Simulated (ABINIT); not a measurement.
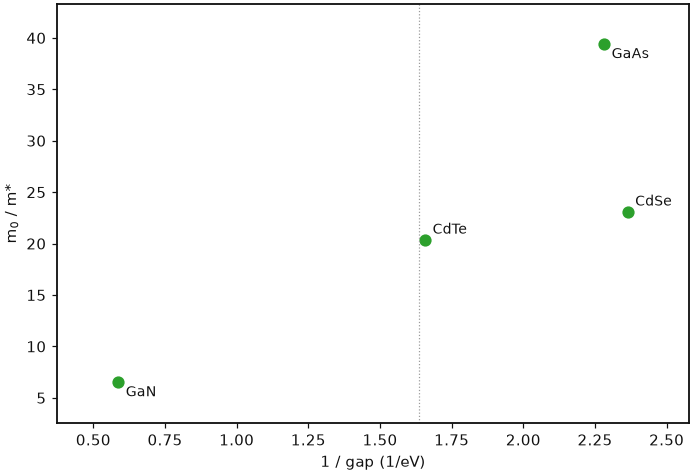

Inverse electron mass at the conduction-band bottom at Γ (harmonic mean of the principal masses, from density-functional perturbation theory in ABINIT) against the inverse direct gap on the same cell, functional and potentials, for zincblende compounds. No spin polarisation, no spin-orbit coupling; potentials: PseudoDojo NC SR LDA v0.4.1 standard, PseudoDojo NC SR PBEsol v0.4 stringent and PseudoDojo NC SR PBEsol v0.4.1 standard.

```
compound  functional  a (Å)  gap at Γ (eV)   m*/m0
    CdSe      PBEsol  6.141          0.423   0.043
    GaAs      PBEsol  5.654          0.438  0.0254
    CdTe         LDA  6.410          0.604   0.049
     GaN      PBEsol  4.507          1.705   0.154
```

**InP (PBEsol, a = 5.861 Å) has a gap of 0.611 eV (dotted line). Estimate its electron mass.**

The two-band k·p rule m0/m* = 1 + Ep/Eg turns each pair into an energy Ep: CdSe 9.3, GaAs 16.8, CdTe 11.7 and GaN 9.4 eV, with a median of 10.5 eV. Ep varies from compound to compound, so the gap fixes the mass only roughly. With the median, m*/m0 = 1/(1 + 10.5/0.611) = 0.055. The run gives 0.048 (Ep = 12.2 eV), so the estimate is 15 % high.

This Ep is only what the two-band rule gives at this level of theory; tabulated Kane energies are larger. An understated gap makes such a mass too light. Spin-orbit coupling is left out, which matters for Te, In, Se and As. The usual form of CdSe is wurtzite, though both occur. The usual form of GaN is wurtzite.

Timing: 10 timed runs behind this (inputs of 2 atoms) took 18 s to 4.4 min of wall time each (median 42 s), on 1 to 4 threads or MPI ranks of various Arm Neoverse and Intel Xeon processors. Among them: LDA single point, 20 s on 4 MPI ranks; PBEsol single point (4 runs), 18 to 44 s each on 1 to 4 threads or MPI ranks. Launch command of the longest: `abinit run.abi > log 2>&1`. Each time covers all that its run computed. The hosts were shared with other jobs, which can slow a run.
